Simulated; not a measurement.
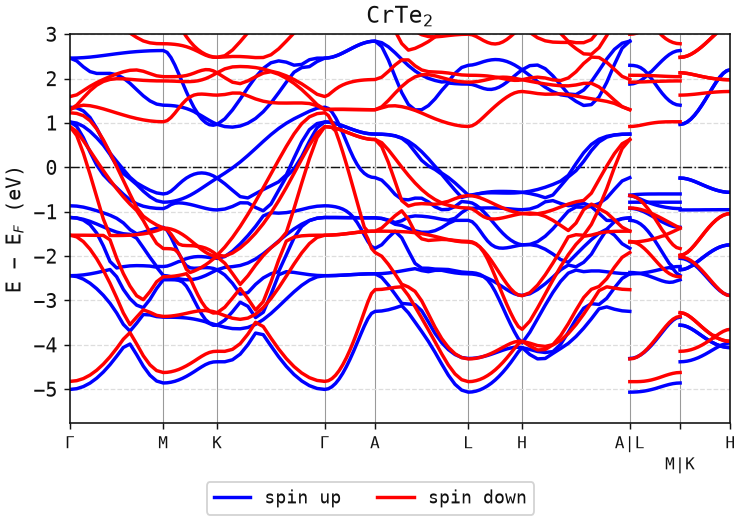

Band structure. Energies are counted from the Fermi level.

**Which Bravais lattice do the labels of the path belong to?**

A hexagonal (primitive) lattice: the path Γ–M–K–Γ–A–L–H–A|L–M|K–H runs through the special points of its Brillouin zone.

System: CdI2-type CrTe$_{2}$, space group P-3m1 (No. 164), 3 atoms in the cell.

```xyz
3
Lattice="3.8633 0.0000 0.0000 -1.9316 3.3457 0.0000 0.0000 0.0000 6.1996" Properties=species:S:1:pos:R:3 pbc="T T T"
Te    1.9316    1.1152    4.6365
Te    0.0000    2.2305    1.5631
Cr    0.0000    0.0000    3.0998
```

Computed with an electronic-structure code: PBEsol, built-in PAW, collinear spin, ferromagnetic start, no spin-orbit coupling, 8×8×5 k mesh, 420 eV cutoff, Fermi-Dirac smearing of 0.05 eV.

**Is there a gap at the Fermi level?**

A metal: 3 spin-up and 3 spin-down bands cross the Fermi level along this path.

**Which levels at H lie nearest to the Fermi level?**

At H the nearest levels lie 0.56 eV below and 1.71 eV above the Fermi level.

**On which lines of the path do bands cross the Fermi level?**

Bands cross the Fermi level on Γ–M, K–Γ, Γ–A, A–L and H–A, and not on M–K, L–H, L–M and K–H.

The run ends ferromagnetic, with 2.52 μB a cell. Spin-orbit coupling is left out, which matters for Te. The magnetic state is the one that this start led to; another may lie lower. The PAW data sets were made with another functional. The cell is at −4 GPa in this functional. The cell is a database's computed one.

Time and hardware: the PBEsol band structure behind this (3 atoms in its input) took 18 s (wall time) on 2 threads of Arm Neoverse V2, with a peak memory of 0.52 GiB. The command was `dft run input.yaml --threads 2 --pin off --max-ram 5632MiB --backend cpu --events-out ev --progress --plain --runs-dir out`. The host was shared with other jobs. The program was a development build.
